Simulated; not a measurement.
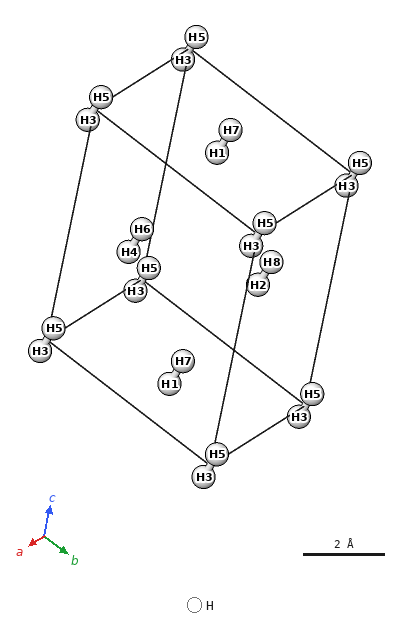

Figure 1. The input geometry of run 1 (ball-and-stick view of the cell of the calculation, seen slightly off an axis; atoms are numbered from 1 in the order of the input).

# H: a failed or faulty run and its cure

System: H (I4/mmm, 8 atoms in the cell).
Method of run 1: DFT, PBE, plane waves, norm-conserving potentials, spin-orbit coupling.

The structure derives from a Materials Project entry. Text and figures count atoms from 1; the logs count them from 0 in places.

Input, run 1:
```yaml
crystal:
  lattice:
    - [3.7097352756, -3.7097352756, 0.0]
    - [3.7097352756, 3.7097352756, 0.0]
    - [-3.7097352756, 0.0, 4.5711281958]
  atoms:
    - { symbol: H, position: [0.458945536, 0.458945536, 0.917891072] }
    - { symbol: H, position: [0.208945536, 0.708945536, 0.417891072] }
    - { symbol: H, position: [0.958945536, 0.958945536, 0.917891072] }
    - { symbol: H, position: [0.708945536, 0.208945536, 0.417891072] }
    - { symbol: H, position: [0.041054464, 0.041054464, 0.082108928] }
    - { symbol: H, position: [0.791054464, 0.291054464, 0.582108928] }
    - { symbol: H, position: [0.541054464, 0.541054464, 0.082108928] }
    - { symbol: H, position: [0.291054464, 0.791054464, 0.582108928] }
basis:
  ecutwfc: 420
kpoints:
  mp_grid: { grid: [6, 6, 6] }
hamiltonian:
  xc: pbe
  pseudopotentials: { kind: nc }
scf:
  occupations: { method: gaussian, width: 0.05 }
  max_iter: 50
output:
  forces: true
  eigenvalues: true
  stress: true
magnetization:
  spin_polarized: true
  spin_orbit: true
```

Launched with:
```bash
dft run input.yaml --threads 1 --pin off --max-ram 2560MiB --backend cpu --events-out ev --progress --plain --runs-dir out
```

Hardware: 1 thread of Arm Neoverse V1, 24 GiB of memory available, shared host.

Output (run 1):
```
Error: 2 input errors — fix all and re-run
  1. inconsistent input (magnetization.spin_orbit, magnetization.noncollinear): true requires noncollinear: true — spin–orbit coupling acts on 2-spinor wavefunctions; set both flags
  2. inconsistent input (magnetization.spin_orbit, hamiltonian.pseudopotentials.kind): true requires a fully-relativistic hamiltonian.pseudopotentials.kind (nc_fr or paw_fr), or kind: all_electron without datasets and paw, which then solves Dirac's equation on LAPW. paw_fr resolves this project's PAW files (source: dft) by j as it reads them
```

> What should be changed in this input?

A setting was made wrong on purpose: spin-orbit coupling on scalar files (`magnetization` and `hamiltonian.pseudopotentials`). The program refused the input: “2 input errors — fix all and re-run 1. inconsistent input (magnetization.spin_orbit, magnetization.noncollinear): true requires noncollinear: true — spin–orbit coupling acts on 2-spinor wavefunctions; set both flags 2 …”

A run of the same system that converges differs from this input as follows (lines with − go, lines with + come):
```diff
-  pseudopotentials: { kind: nc }
-  max_iter: 50
-magnetization:
-  spin_polarized: true
-  spin_orbit: true
+  write_density: true
+  write_potential: true
+  elf: true
+  volumetric_format: npy
```

Output, shortened to warnings, some set-up lines, iterations and results (run 2):
```
Basis set: ecut = 420 eV, 2463 PW (Γ), exchange–correlation on 72×72×80 points (8 copies of the dense FFT grid, shifted against one another)
Symmetry: 64 space group operations
k-points: 30 of 216
Initial density: superposition of atomic densities (neutral atoms: chi_scale 0, normalization atom), corrected by the library's trained network
[...]
SCF iter   1: F=—  HF=-127.046331 eV  |F-HF|=—  |Δ(HF+E_count)|=         —  Δρ=4.21e-4  dr2=2.06e-4  ethr=1.77e-3  ⟨swp⟩=5.4  Hψ=2167  notcnv=0  defer=2
SCF iter   2: F=—  HF=-127.046846 eV  |F-HF|=—  |Δ(HF+E_count)|=   5.16e-4  Δρ=1.97e-4  dr2=2.29e-5  ethr=2.57e-6  ⟨swp⟩=2.0  Hψ=720  notcnv=0  defer=4
SCF iter   3: F=—  HF=-127.047114 eV  |F-HF|=—  |Δ(HF+E_count)|=   2.68e-4  Δρ=7.45e-5  dr2=3.14e-6  ethr=2.86e-7  ⟨swp⟩=2.0  Hψ=387  notcnv=0  defer=4
SCF iter   4: F=-127.047152 eV  HF=-127.047152 eV  |F-HF|=1.42e-8  |Δ(HF+E_count)|=   3.83e-5  Δρ=3.72e-6  dr2=6.38e-9  ethr=3.92e-8  ⟨swp⟩=2.0  Hψ=387  notcnv=0  defer=4
SCF iter   5: F=-127.047152 eV  HF=-127.047152 eV  |F-HF|=5.94e-11  |Δ(HF+E_count)|=   1.51e-8  Δρ=3.55e-7  dr2=7.14e-11  ethr=7.98e-11  ⟨swp⟩=2.9  Hψ=386  notcnv=0  defer=4
SCF iter   6: F=-127.047152 eV  HF=-127.047152 eV  |F-HF|=1.56e-13  |Δ(HF+E_count)|=  7.00e-11  Δρ=3.92e-8  dr2=9.93e-13  ethr=1.00e-12  ⟨swp⟩=6.3  Hψ=1791  notcnv=0
SCF 1 converged in 6 iterations: F = -127.047152 eV  dr2 = 9.93e-13
SCF converged after 6 iterations
Free energy (F): -127.047152 eV
Harris-Foulkes:  -127.047152 eV  (|F-HF|=1.56e-13)
Internal energy: -127.047152 eV  (E = F + TS)
E sigma→0 (E₀):  -127.047152 eV
Fermi energy:    -4.038352 eV
--- Per-component energies (eV) ---
  E_band       = -73.521274
  E_kinetic    = 107.110055
  E_local      = -194.343366  (includes V_loc(G=0)·N_el)
  E_nonlocal   = 13.506759
  E_hartree    = 48.026851
  E_xc         = -70.224357
  E_vxc        = -90.198272  (∫ρ·V_xc dr)
  E_paw        = -4.558690  (= ΣΔE_a)
  E_vpaw       = -5.640629  (= ΣTr[D̂ρ^β])
  E_aug_tail   = -0.009515  (compensation charges beyond the density's cutoff)
  E_ewald      = -26.554891
  E_smearing   = -0.000000  (= −TS)
  E_closure    = 0.000000  (closes the sum)
  Σ components = -127.047152   (vs F -127.047152, Δ=0.00e0)
--- Forces (eV/Å), atoms counted from 1 ---
  atom   1  H     -0.00000000    -0.00000000    -0.00224908
  atom   2  H     -0.00000000    -0.00000000    -0.00224908
  atom   3  H     -0.00000000     0.00000000    -0.00224908
  atom   4  H     -0.00000000    -0.00000000    -0.00224908
  atom   5  H      0.00000000     0.00000000     0.00224908
  atom   6  H      0.00000000     0.00000000     0.00224908
  atom   7  H     -0.00000000     0.00000000     0.00224908
  atom   8  H      0.00000000     0.00000000     0.00224908
  max |Σ_I F_I| component: 3.81e-21 eV/Å
--- Stress (GPa, compression-positive) ---
        0.006660       0.000000      -0.000000
       -0.000000       0.006660       0.000000
       -0.000000      -0.000000       0.024644
  P = ⅓ Tr σ = 0.0127 GPa (0.127 kbar)
```

The two runs side by side:

| quantity | run 1 | run 2 |
| --- | --- | --- |
| outcome | refused | converged |
| free energy per atom (eV) | – | −15.8809 |
| gap on the mesh (eV) | – | 9.27 |
| pressure (GPa) | – | 0.01 |
| volume per atom (Å³) | – | 15.73 |
| largest force (eV/Å) | – | 0.002 |
| SCF iterations | – | 6 |
| irreducible k-points | – | 30 |
| plane waves at Γ | – | 2463 |
